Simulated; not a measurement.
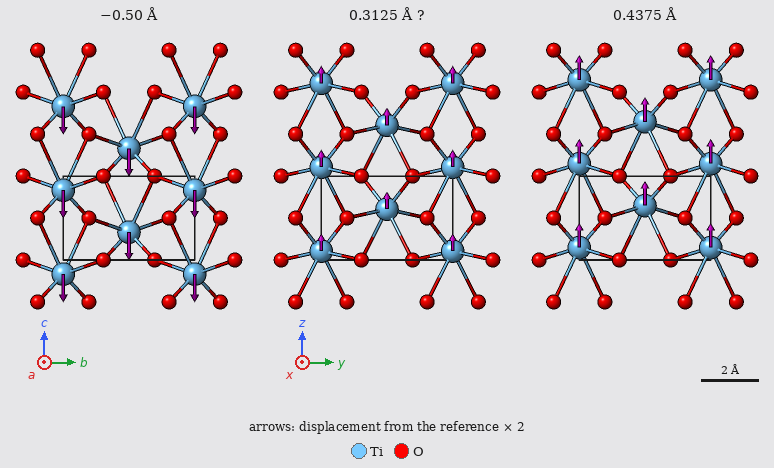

Solid TiO$_{2}$ (P4_2/mnm): the whole Ti sublattice is shifted rigidly, along Cartesian [0 0 1], all else fixed. A ball-and-stick model of the cell of the calculation, repeated 1 × 1 × 2 with one cell outlined, seen along the a axis. Purple arrows: displacements from the reference.

Method: DFT PBE, scalar-relativistic, plane waves, PAW. (plane-wave cutoff 420 eV; k-point mesh 6 × 6 × 10; occupations gaussian; smearing width 0.05 eV; no spin polarisation). Energies (free energies at the smearing named) are counted from the relaxed crystal.

```csv
displacement (Å),energy change (eV/cell)
−0.5000,2.26
−0.2500,0.14
0.0000,0.00
0.0625,0.00
0.1250,0.00
0.1875,0.04
0.3125,?
0.3750,0.77
0.4375,1.38
```

Fill in the missing row.

Answer. A straight line between the two neighbours gives 0.53 eV/cell. A cubic through the four nearest rows (0.1250, 0.1875, 0.3750, 0.4375) gives, with Lagrange weights, (−0.2000)(0.00) + (0.5000)(0.04) + (1.0000)(0.77) + (−0.3000)(1.38) = 0.38 eV/cell. The calculation gives 0.37 eV/cell, so the cubic is 0.01 eV/cell too high and the straight line 0.16 eV/cell too high, as the curve bends upwards here.

The whole profile:

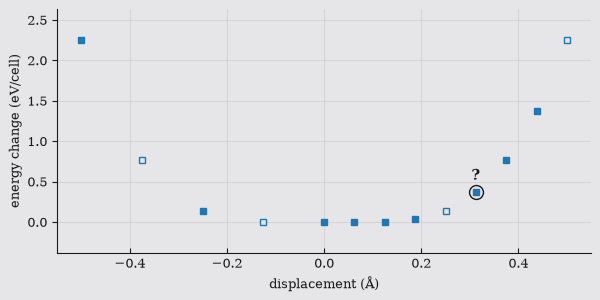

Cost: 9 of the runs behind this (PBE single point; inputs of 6 atoms) needed 8 to 15 s of wall time each (median 11 s), on one thread of AMD EPYC 7R43 (Zen 3). Launch command: `dft run input.yaml --threads 1 --pin off --max-ram 2560MiB --backend cpu --events-out ev --progress --plain --runs-dir out`. The hosts were shared, and the program was a development build.
